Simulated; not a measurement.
## Run report: LiGe$_{2}$Si$_{14}$ (charge +1), nudged elastic band (part 1 of 2)

- system: LiGe$_{2}$Si$_{14}$ (defect cell, 17 atoms in the cell, total charge +1)
- method: DFT PBE, scalar-relativistic, plane waves, PAW, no spin polarisation

The structure derives from a Materials Project entry. It belongs to a series of runs on one base structure; here: climbing-image band for the jump of Li by 3.84 A.

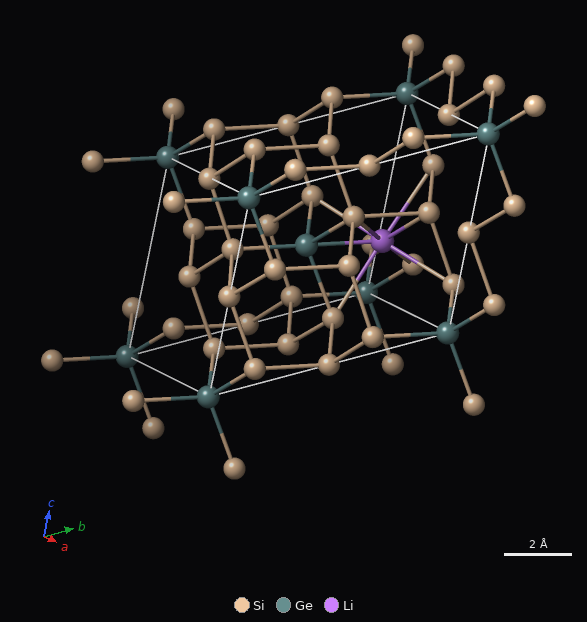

The input geometry (ball-and-stick view of the cell of the calculation, seen slightly off an axis; bonded neighbours outside the cell are drawn too). An atom can appear more than once, as a periodic image.

Input:
```yaml
crystal:
  lattice:
    - [-5.5007066959, 5.5007066959, 0.0]
    - [0.0, 5.5007066959, -5.5007066959]
    - [-5.5007066959, 0.0, -5.5007066959]
  atoms:
    - { symbol: Si, position: [0.6277691732, 0.6233121233, 0.1180513609] }
    - { symbol: Si, position: [0.123407244, 0.1276122986, 0.6224539028] }
    - { symbol: Si, position: [0.5012699803, 0.0014359244, 0.5012522078] }
    - { symbol: Si, position: [8.817e-07, 0.5000062651, 7.545e-07] }
    - { symbol: Si, position: [0.5012963188, 0.0014639238, -0.0071621605] }
    - { symbol: Si, position: [-8.817e-07, 0.4999966891, 0.4969049683] }
    - { symbol: Si, position: [0.4968980267, 0.5000033109, -7.545e-07] }
    - { symbol: Si, position: [-0.0071063087, 0.0014510254, 0.5012655685] }
    - { symbol: Si, position: [0.6277637994, 0.6232936136, 0.6277645752] }
    - { symbol: Si, position: [0.1234234037, 0.1276245824, 0.1233911168] }
    - { symbol: Si, position: [0.6263049983, 0.1179921774, 0.6262495578] }
    - { symbol: Si, position: [0.1259299971, 0.6191081043, 0.1259368811] }
    - { symbol: Si, position: [0.1180648743, 0.6233020883, 0.6277677918] }
    - { symbol: Si, position: [0.6224627258, 0.1276201545, 0.123383199] }
    - { symbol: Ge, position: [0.0004094221, -0.0043170983, 0.0004006225] }
    - { symbol: Ge, position: [0.5024915031, 0.4894264817, 0.5024838792] }
    - { symbol: Li, position: [0.3754298422, 0.8706230234, 0.3753422264] }
total_charge: 1
basis:
  ecutwfc: 420
  xc_grid: 2
kpoints:
  mp_grid: { grid: [3, 3, 3], shift: [0.0, 0.0, 0.0] }
hamiltonian:
  xc: pbe
scf:
  occupations: { method: gaussian, width: 0.02 }
output:
  forces: true
neb:
  images: 5
  f_tol: 0.05
  max_iterations: 70
  order_check: false
  final_atoms:
    - { symbol: Si, position: [0.6277645752, 0.6277637994, 0.1211780118] }
    - { symbol: Si, position: [0.1233911168, 0.1234234037, 0.6255608971] }
    - { symbol: Si, position: [0.5012655685, -0.0071063087, 0.5043897148] }
    - { symbol: Si, position: [-7.545e-07, 0.4968980267, 0.0030994169] }
    - { symbol: Si, position: [0.4969049683, -8.817e-07, 0.0030992243] }
    - { symbol: Si, position: [-0.0071621605, 0.5012963188, 0.5044019179] }
    - { symbol: Si, position: [0.5012522078, 0.5012699803, -0.0039581125] }
    - { symbol: Si, position: [7.545e-07, 8.817e-07, 0.4999920987] }
    - { symbol: Si, position: [0.6262495578, 0.6263049983, 0.6294532664] }
    - { symbol: Si, position: [0.1259368811, 0.1259299971, 0.1290250176] }
    - { symbol: Si, position: [0.6277677918, 0.1180648743, 0.6308652455] }
    - { symbol: Si, position: [0.123383199, 0.6224627258, 0.1265339207] }
    - { symbol: Si, position: [0.1180513609, 0.6277691732, 0.6308673427] }
    - { symbol: Si, position: [0.6224539028, 0.123407244, 0.1265265546] }
    - { symbol: Ge, position: [0.0004006225, 0.0004094221, 0.0035070537] }
    - { symbol: Ge, position: [0.5024838792, 0.5024915031, 0.5055981361] }
    - { symbol: Li, position: [0.3753422264, 0.3754298422, 0.378604908] }
```

Launched with:
```bash
dft run input.yaml --threads 4 --pin off --max-ram 10240MiB --backend cpu --events-out ev --progress --plain --runs-dir out
```

The program's output:
```
Warning: neb: disabling space-group detection — the band's intermediate images generally break the endpoint symmetry, so no spatial operation reduces the k-mesh or symmetrises the density, except that a semilocal band can use its path's symmetry ahead of convergence; time reversal is kept, so that k and −k are solved as one point where they differ and the mesh holds both, and exact exchange and, on two spinor components, a DFT+U term hold to it where the run has them: on two components no moment then forms, and a state that bears one, which a typed moment (crystal.atoms[].spin; refused beside efield: under a hybrid functional) reaches, can lie lower, under hf by electronvolts; crystal.symmetry.detect: false (a key that needs symmetry detection or time reversal refuses this as the deck is read) with time_reversal: false beside it drops time reversal too
Engine: dft, x86_64-unknown-linux-gnu
Pseudopotentials: kind: paw
Pseudopotential: Si, paw, valence charge 4, recommended cutoff 420 eV (normal), Si.paw
Pseudopotential: Ge, paw, valence charge 14, recommended cutoff 420 eV (normal), Ge.paw
Pseudopotential: Li, paw, valence charge 3, recommended cutoff 420 eV (normal), Li.paw
Functional definition: PBE
  parameter kappa = 0.804
  parameter beta = 0.06672455060314922
  exchange = pbe_x(kappa = kappa, mu = beta*pi^2/3)
  correlation = pbe_c(beta = beta)
parallel-image band execution: 2 concurrent image workers
NEB image 0
Crystal: 17 atoms, lattice volume = 332.878 Å³
Basis set: ecut = 420 eV, 6423 PW (Γ), exchange–correlation on 108×108×108 points (8 copies of the dense FFT grid, shifted against one another)
Bands: 60, of which v1, the nominal top of the filled ones, is band 43 counted from 1 (42 counted from 0)
Symmetry: 1 space group operations
k-points: 14 of 27 (time reversal used)
Non-local potential: Si, projectors of the file, l = 0: 2, l = 1: 2, l = 2: 2
Non-local potential: Ge, projectors of the file, l = 0: 2, l = 1: 2, l = 2: 3, l = 3: 1
Non-local potential: Li, projectors of the file, l = 0: 3, l = 1: 2, l = 2: 1
PAW form: soft (Blöchl's): semilocal exchange-correlation on the pseudo side does not see the compensation charge
PAW one-centre angular grid: Si, 110 points (default); XC on 64 Gauss nodes
PAW one-centre angular grid: Ge, 590 points (default); XC on 64 Gauss nodes
PAW one-centre angular grid: Li, 110 points (default); XC on 64 Gauss nodes
Initial density: superposition of atomic densities (neutral atoms scaled as one to the charged cell's electrons: chi_scale 0, normalization atom), corrected by the library's trained network
Initial wavefunctions: pseudopotential atomic-orbital guess
Functional: x = pbe(κ = 0.804, μ = 0.2195149727645171), c = pbe(β = 0.06672455060314922)
SCF iter   1: F=—  HF=-17703.238090 eV  |F-HF|=—  |Δ(HF+E_count)|=         —  Δρ=1.85e-2  dr2=1.84e0  ethr=1.77e-3  ⟨swp⟩=6.9  Hψ=3850  notcnv=0  defer=19
preconditioner: auto → Resta (q_TF=auto, 2.177 Å⁻¹)  ε∞=5.2  [insulator: Δε(μ)=0.440 eV  Ē_g=7.917 eV  σ=0.020 eV  W_gap=1.00  n_scr=58 (ndim 8)  ℏωp=16.3 eV  f_vac=0.000  D(μ)=0.00/eV (n_scr^D=0)  ε∞_Penn≈5.2]
SCF iter   2: F=—  HF=-17702.662620 eV  |F-HF|=—  |Δ(HF+E_count)|=   5.75e-1  Δρ=6.05e-3  dr2=2.07e-1  ethr=1.77e-3  ⟨swp⟩=3.0  Hψ=1706  notcnv=0  defer=139
SCF iter   3: F=—  HF=-17702.570137 eV  |F-HF|=—  |Δ(HF+E_count)|=   9.25e-2  Δρ=2.88e-3  dr2=2.58e-2  ethr=2.40e-4  ⟨swp⟩=2.9  Hψ=1422  notcnv=0  defer=139
SCF iter   4: F=—  HF=-17702.563071 eV  |F-HF|=—  |Δ(HF+E_count)|=   7.07e-3  Δρ=6.28e-4  dr2=1.54e-3  ethr=3.00e-5  ⟨swp⟩=2.8  Hψ=1423  notcnv=0  defer=139
SCF iter   5: F=—  HF=-17702.564020 eV  |F-HF|=—  |Δ(HF+E_count)|=   9.49e-4  Δρ=1.09e-4  dr2=6.44e-5  ethr=1.79e-6  ⟨swp⟩=2.0  Hψ=1254  notcnv=0  defer=139
SCF iter   6: F=—  HF=-17702.564062 eV  |F-HF|=—  |Δ(HF+E_count)|=   4.16e-5  Δρ=3.16e-5  dr2=4.72e-6  ethr=7.49e-8  ⟨swp⟩=2.0  Hψ=1428  notcnv=0  defer=139
SCF iter   7: F=—  HF=-17702.564068 eV  |F-HF|=—  |Δ(HF+E_count)|=   5.95e-6  Δρ=1.53e-5  dr2=6.55e-7  ethr=5.49e-9  ⟨swp⟩=2.0  Hψ=1289  notcnv=0  defer=139
SCF iter   8: F=-17702.564068 eV  HF=-17702.564068 eV  |F-HF|=2.81e-8  |Δ(HF+E_count)|=   3.11e-7  Δρ=4.51e-6  dr2=6.41e-8  ethr=1.16e-10  ⟨swp⟩=4.4  Hψ=2703  notcnv=0
SCF 1 converged in 8 iterations: F = -17702.564068 eV  dr2 = 6.41e-8
  greatest PAW one-centre occupation: 1.000 electrons in one spin orbital (limit 2), on the Li atom at site 16 (counted from 0), in its partial waves of l = 0
NSCF: frozen V_eff on 14 k-points
NEB image 6
SCF iter   1: F=—  HF=-17703.238073 eV  |F-HF|=—  |Δ(HF+E_count)|=         —  Δρ=1.85e-2  dr2=1.84e0  ethr=1.77e-3  ⟨swp⟩=6.9  Hψ=3851  notcnv=0  defer=28
SCF iter   2: F=—  HF=-17702.662605 eV  |F-HF|=—  |Δ(HF+E_count)|=   5.75e-1  Δρ=6.05e-3  dr2=2.07e-1  ethr=1.77e-3  ⟨swp⟩=3.0  Hψ=1706  notcnv=0  defer=139
SCF iter   3: F=—  HF=-17702.570141 eV  |F-HF|=—  |Δ(HF+E_count)|=   9.25e-2  Δρ=2.89e-3  dr2=2.58e-2  ethr=2.40e-4  ⟨swp⟩=2.9  Hψ=1423  notcnv=0  defer=139
SCF iter   4: F=—  HF=-17702.563067 eV  |F-HF|=—  |Δ(HF+E_count)|=   7.07e-3  Δρ=6.28e-4  dr2=1.54e-3  ethr=3.00e-5  ⟨swp⟩=2.9  Hψ=1422  notcnv=0  defer=139
SCF iter   5: F=—  HF=-17702.564024 eV  |F-HF|=—  |Δ(HF+E_count)|=   9.57e-4  Δρ=1.09e-4  dr2=6.45e-5  ethr=1.79e-6  ⟨swp⟩=2.0  Hψ=1254  notcnv=0  defer=139
SCF iter   6: F=—  HF=-17702.564062 eV  |F-HF|=—  |Δ(HF+E_count)|=   3.76e-5  Δρ=3.15e-5  dr2=4.74e-6  ethr=7.50e-8  ⟨swp⟩=2.0  Hψ=1428  notcnv=0  defer=139
SCF iter   7: F=—  HF=-17702.564068 eV  |F-HF|=—  |Δ(HF+E_count)|=   5.95e-6  Δρ=1.50e-5  dr2=6.41e-7  ethr=5.51e-9  ⟨swp⟩=2.0  Hψ=1289  notcnv=0  defer=139
SCF iter   8: F=-17702.564068 eV  HF=-17702.564068 eV  |F-HF|=3.41e-8  |Δ(HF+E_count)|=   2.83e-7  Δρ=4.53e-6  dr2=6.49e-8  ethr=1.16e-10  ⟨swp⟩=4.4  Hψ=2703  notcnv=0
SCF 2 converged in 8 iterations: F = -17702.564068 eV  dr2 = 6.49e-8
[... from here on the iterations of each SCF are left out, up to the last one ...]
NSCF: frozen V_eff on 14 k-points
NEB end point (image 0): max|allowed force component| = 2.126e-3 eV/Å (the criterion of neb.relax_end_points is 1.000e-2)
NEB end point (image 6): max|allowed force component| = 2.126e-3 eV/Å (the criterion of neb.relax_end_points is 1.000e-2)
NEB image 1
preconditioner: auto → Resta (q_TF=auto, 2.177 Å⁻¹)  ε∞=5.2  [insulator: Δε(μ)=0.382 eV  Ē_g=7.920 eV  σ=0.020 eV  W_gap=1.00  n_scr=58 (ndim 8)  ℏωp=16.3 eV  f_vac=0.000  D(μ)=0.00/eV (n_scr^D=0)  ε∞_Penn≈5.2]
SCF 3 converged in 9 iterations: F = -17701.545149 eV  dr2 = 4.86e-9
NEB image 2
preconditioner: auto → Resta (q_TF=auto, 2.177 Å⁻¹)  ε∞=5.2  [insulator: Δε(μ)=0.169 eV  Ē_g=7.899 eV  σ=0.020 eV  W_gap=1.00  n_scr=58 (ndim 8)  ℏωp=16.3 eV  f_vac=0.000  D(μ)=0.00/eV (n_scr^D=0)  ε∞_Penn≈5.2]
SCF 4 converged in 8 iterations: F = -17697.546367 eV  dr2 = 8.85e-8
NEB image 3
preconditioner: auto → Resta (q_TF=auto, 2.177 Å⁻¹)  ε∞=5.3  [insulator: Δε(μ)=0.155 eV  Ē_g=7.869 eV  σ=0.020 eV  W_gap=1.00  n_scr=58 (ndim 8)  ℏωp=16.3 eV  f_vac=0.000  D(μ)=0.00/eV (n_scr^D=0)  ε∞_Penn≈5.3]
SCF 5 converged in 9 iterations: F = -17694.112531 eV  dr2 = 6.49e-9
NEB image 4
SCF 6 converged in 8 iterations: F = -17697.546958 eV  dr2 = 9.15e-8
NEB image 5
SCF 7 converged in 9 iterations: F = -17701.545385 eV  dr2 = 4.88e-9
NEB iter   1: max|band force component| = 2.194e1 eV/Å  barrier→ = 8.4515 eV  barrier← = 8.4515 eV  Δτ_max = 0.1833 Å  (59 SCF iters)
NEB image 1
Initial density: handed on by an earlier stage of this run
Initial wavefunctions: those handed on with the density
preconditioner: auto → Resta (q_TF=auto, 2.177 Å⁻¹)  ε∞=5.3  [insulator: Δε(μ)=0.319 eV  Ē_g=7.883 eV  σ=0.020 eV  W_gap=1.00  n_scr=58 (ndim 8)  ℏωp=16.3 eV  f_vac=0.000  D(μ)=0.00/eV (n_scr^D=0)  ε∞_Penn≈5.3]
SCF 8 converged in 7 iterations: F = -17701.960612 eV  dr2 = 5.66e-8
NEB image 2
preconditioner: auto → Resta (q_TF=auto, 2.177 Å⁻¹)  ε∞=5.3  [insulator: Δε(μ)=0.189 eV  Ē_g=7.865 eV  σ=0.020 eV  W_gap=1.00  n_scr=58 (ndim 8)  ℏωp=16.3 eV  f_vac=0.000  D(μ)=0.00/eV (n_scr^D=0)  ε∞_Penn≈5.3]
SCF 9 converged in 7 iterations: F = -17699.465384 eV  dr2 = 7.43e-8
NEB image 3
preconditioner: auto → Resta (q_TF=auto, 2.177 Å⁻¹)  ε∞=5.3  [insulator: Δε(μ)=0.136 eV  Ē_g=7.844 eV  σ=0.020 eV  W_gap=1.00  n_scr=58 (ndim 8)  ℏωp=16.3 eV  f_vac=0.000  D(μ)=0.00/eV (n_scr^D=0)  ε∞_Penn≈5.3]
SCF 10 converged in 7 iterations: F = -17697.152299 eV  dr2 = 9.91e-8
NEB image 4
SCF 11 converged in 7 iterations: F = -17699.465689 eV  dr2 = 7.44e-8
NEB image 5
SCF 12 converged in 7 iterations: F = -17701.960866 eV  dr2 = 5.68e-8
NEB iter   2: max|band force component| = 1.576e1 eV/Å  barrier→ = 5.4118 eV  barrier← = 5.4118 eV  Δτ_max = 0.1951 Å  (35 SCF iters)
[... from here on the SCF iterations and repeated set-up lines of each step are left out, up to the last step ...]
NEB image 1
SCF 13 converged in 7 iterations: F = -17702.187540 eV  dr2 = 1.82e-8
NEB image 2
SCF 14 converged in 7 iterations: F = -17701.202686 eV  dr2 = 5.66e-8
NEB image 3
SCF 15 converged in 8 iterations: F = -17700.429964 eV  dr2 = 1.02e-8
NEB image 4
SCF 16 converged in 7 iterations: F = -17701.202859 eV  dr2 = 5.65e-8
NEB image 5
SCF 17 converged in 7 iterations: F = -17702.187874 eV  dr2 = 1.82e-8
NEB iter   3: max|band force component| = 7.017e0 eV/Å  barrier→ = 2.1341 eV  barrier← = 2.1341 eV  Δτ_max = 0.1965 Å  (36 SCF iters)
NEB image 1
SCF 18 converged in 7 iterations: F = -17702.225282 eV  dr2 = 4.12e-9
NEB image 2
SCF 19 converged in 7 iterations: F = -17701.792553 eV  dr2 = 4.22e-8
NEB image 3
SCF 20 converged in 7 iterations: F = -17701.482578 eV  dr2 = 2.90e-8
NEB image 4
SCF 21 converged in 7 iterations: F = -17701.792564 eV  dr2 = 4.71e-8
NEB image 5
SCF 22 converged in 7 iterations: F = -17702.225639 eV  dr2 = 4.14e-9
NEB iter   4: max|band force component| = 3.949e0 eV/Å  barrier→ = 1.0815 eV  barrier← = 1.0815 eV  Δτ_max = 0.1972 Å  (35 SCF iters)
NEB image 1
SCF 23 converged in 7 iterations: F = -17702.218983 eV  dr2 = 5.67e-9
NEB image 2
SCF 24 converged in 7 iterations: F = -17702.073849 eV  dr2 = 3.95e-8
NEB image 3
SCF 25 converged in 7 iterations: F = -17702.086921 eV  dr2 = 4.80e-8
NEB image 4
SCF 26 converged in 7 iterations: F = -17702.073657 eV  dr2 = 3.95e-8
NEB image 5
SCF 27 converged in 7 iterations: F = -17702.219339 eV  dr2 = 5.65e-9
NEB iter   5: max|band force component| = 2.137e0 eV/Å  barrier→ = 0.4904 eV  barrier← = 0.4904 eV  Δτ_max = 0.1983 Å  (35 SCF iters)
NEB image 1
SCF 28 converged in 6 iterations: F = -17702.211250 eV  dr2 = 2.81e-8
NEB image 2
SCF 29 converged in 7 iterations: F = -17702.130136 eV  dr2 = 4.01e-9
NEB image 3
SCF 30 converged in 7 iterations: F = -17702.394930 eV  dr2 = 2.58e-8
NEB image 4
SCF 31 converged in 7 iterations: F = -17702.129815 eV  dr2 = 3.96e-9
NEB image 5
SCF 32 converged in 6 iterations: F = -17702.211629 eV  dr2 = 2.80e-8
NEB iter   6: max|band force component| = 1.117e0 eV/Å  barrier→ = 0.4343 eV  barrier← = 0.4343 eV  Δτ_max = 0.1987 Å  (33 SCF iters)
NEB image 1
SCF 33 converged in 6 iterations: F = -17702.197502 eV  dr2 = 1.43e-8
NEB image 2
SCF 34 converged in 7 iterations: F = -17702.162158 eV  dr2 = 5.40e-9
NEB image 3
SCF 35 converged in 7 iterations: F = -17702.542788 eV  dr2 = 4.47e-8
NEB image 4
SCF 36 converged in 7 iterations: F = -17702.161810 eV  dr2 = 5.62e-9
NEB image 5
SCF 37 converged in 6 iterations: F = -17702.197866 eV  dr2 = 1.43e-8
NEB iter   7: max|band force component| = 4.778e-1 eV/Å  barrier→ = 0.4023 eV  barrier← = 0.4023 eV  CI = image 4  Δτ_max = 0.1994 Å  (33 SCF iters)
NEB image 1
SCF 38 converged in 7 iterations: F = -17702.152927 eV  dr2 = 3.88e-9
NEB image 2
SCF 39 converged in 7 iterations: F = -17702.259220 eV  dr2 = 1.97e-8
NEB image 3
SCF 40 converged in 7 iterations: F = -17702.545310 eV  dr2 = 3.26e-8
NEB image 4
SCF 41 converged in 7 iterations: F = -17702.064268 eV  dr2 = 2.76e-8
NEB image 5
SCF 42 converged in 7 iterations: F = -17702.263432 eV  dr2 = 7.82e-9
NEB iter   8: max|band force component| = 4.002e-1 eV/Å  barrier→ = 0.4998 eV  barrier← = 0.4998 eV  CI = image 4  Δτ_max = 0.1997 Å  (35 SCF iters)
NEB image 1
SCF 43 converged in 7 iterations: F = -17702.111982 eV  dr2 = 3.50e-9
NEB image 2
SCF 44 converged in 7 iterations: F = -17702.365134 eV  dr2 = 1.75e-8
NEB image 3
SCF 45 converged in 8 iterations: F = -17702.107731 eV  dr2 = 8.49e-9
NEB image 4
SCF 46 converged in 7 iterations: F = -17702.044535 eV  dr2 = 3.44e-8
NEB image 5
SCF 47 converged in 7 iterations: F = -17702.332655 eV  dr2 = 5.86e-9
NEB iter   9: max|band force component| = 2.067e0 eV/Å  barrier→ = 0.5195 eV  barrier← = 0.5195 eV  CI = image 4  Δτ_max = 0.0983 Å  (36 SCF iters)
NEB image 1
SCF 48 converged in 6 iterations: F = -17702.129457 eV  dr2 = 2.68e-8
NEB image 2
SCF 49 converged in 6 iterations: F = -17702.325037 eV  dr2 = 9.06e-8
NEB image 3
SCF 50 converged in 7 iterations: F = -17702.485013 eV  dr2 = 4.96e-8
NEB image 4
SCF 51 converged in 7 iterations: F = -17702.048655 eV  dr2 = 4.92e-9
NEB image 5
SCF 52 converged in 5 iterations: F = -17702.321145 eV  dr2 = 8.81e-8
NEB iter  10: max|band force component| = 4.110e-1 eV/Å  barrier→ = 0.5154 eV  barrier← = 0.5154 eV  CI = image 4  Δτ_max = 0.0451 Å  (31 SCF iters)
NEB image 1
SCF 53 converged in 5 iterations: F = -17702.134706 eV  dr2 = 2.62e-8
NEB image 2
SCF 54 converged in 6 iterations: F = -17702.311250 eV  dr2 = 1.08e-8
NEB image 3
SCF 55 converged in 7 iterations: F = -17702.501646 eV  dr2 = 5.78e-9
NEB image 4
SCF 56 converged in 5 iterations: F = -17702.049047 eV  dr2 = 1.16e-8
NEB image 5
SCF 57 converged in 5 iterations: F = -17702.322819 eV  dr2 = 1.34e-8
NEB iter  11: max|band force component| = 5.082e-2 eV/Å  barrier→ = 0.5150 eV  barrier← = 0.5150 eV  CI = image 4  Δτ_max = 0.0117 Å  (28 SCF iters)
NEB image 1
SCF 58 converged in 4 iterations: F = -17702.136325 eV  dr2 = 3.01e-8
NEB image 2
preconditioner: auto → Resta (q_TF=auto, 2.177 Å⁻¹)  ε∞=5.3  [insulator: Δε(μ)=0.385 eV  Ē_g=7.873 eV  σ=0.020 eV  W_gap=1.00  n_scr=58 (ndim 8)  ℏωp=16.3 eV  f_vac=0.000  D(μ)=0.00/eV (n_scr^D=0)  ε∞_Penn≈5.3]
SCF 59 converged in 5 iterations: F = -17702.306656 eV  dr2 = 1.41e-8
NEB image 3
preconditioner: auto → Resta (q_TF=auto, 2.177 Å⁻¹)  ε∞=5.3  [insulator: Δε(μ)=0.421 eV  Ē_g=7.879 eV  σ=0.020 eV  W_gap=1.00  n_scr=58 (ndim 8)  ℏωp=16.3 eV  f_vac=0.000  D(μ)=0.00/eV (n_scr^D=0)  ε∞_Penn≈5.3]
SCF 60 converged in 5 iterations: F = -17702.503048 eV  dr2 = 5.26e-8
NEB image 4
SCF 61 converged in 3 iterations: F = -17702.049072 eV  dr2 = 8.74e-8
NEB image 5
iter 1 solved again at ethr=2.08e-8 eV; its pass at ethr=3.10e-3 eV (dr2=1.79e-5 eV) is discarded
SCF iter   1: F=—  HF=-17702.322113 eV  |F-HF|=—  |Δ(HF+E_count)|=         —  Δρ=1.06e-4  dr2=1.93e-5  ethr=2.08e-8  ⟨swp⟩=2.6  Hψ=2837  notcnv=0
SCF iter   2: F=—  HF=-17702.322157 eV  |F-HF|=—  |Δ(HF+E_count)|=   4.42e-5  Δρ=5.45e-5  dr2=5.04e-6  ethr=2.08e-8  ⟨swp⟩=2.0  Hψ=882  notcnv=0
SCF iter   3: F=-17702.322157 eV  HF=-17702.322157 eV  |F-HF|=3.82e-9  |Δ(HF+E_count)|=   3.09e-7  Δρ=5.66e-6  dr2=8.25e-8  ethr=1.16e-10  ⟨swp⟩=3.7  Hψ=3354  notcnv=0
SCF 62 converged in 3 iterations: F = -17702.322157 eV  dr2 = 8.25e-8
NEB image 1
NSCF: frozen V_eff on 14 k-points
NEB image 2
NSCF: frozen V_eff on 14 k-points
NEB image 3
NSCF: frozen V_eff on 14 k-points
NEB image 5
NSCF: frozen V_eff on 14 k-points
NEB image 4
NSCF: frozen V_eff on 14 k-points
the band table was solved once a step of the walk had ended and its energy, with any forces and stress, was formed, with the checks that follow a solve (3729 applications of the Hamiltonian). They found nothing against the state; the energy, forces and stress were not computed again (output.eigenvalues in the input reference)
NEB iter  12: max|band force component| = 1.275e-2 eV/Å  barrier→ = 0.5150 eV  barrier← = 0.5150 eV  CI = image 4  Δτ_max = 0.0000 Å  (20 SCF iters)
```

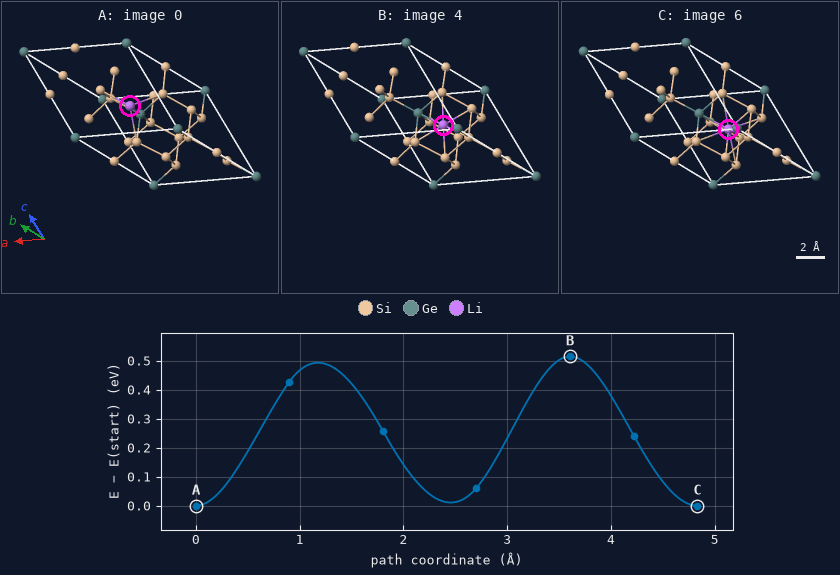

Images of the last band (counted from 0; ball-and-stick, reduced simulation cell, seen at an oblique angle), with the moving atom and its periodic copies ringed, above the energy along the path; the line is a cubic interpolation that uses the forces. The highest image is number 4, 0.515 eV above the start and 0.515 eV above the end (the climbing image); start and end have the same energy. A further maximum stands at image 1, 0.428 eV from the start, so the path isn't one elementary step. The path is 4.83 Å long, and Li17 moves most (3.84 Å). The band converged in 12 iterations.

Cost: the PBE path search behind this (17 atoms in its input) took 8.1 min of wall time on 4 threads of Intel Xeon Platinum 8259CL (Skylake/Cascade Lake), with a peak memory of 1.7 GiB. The host was shared with other jobs. The program was a development build.
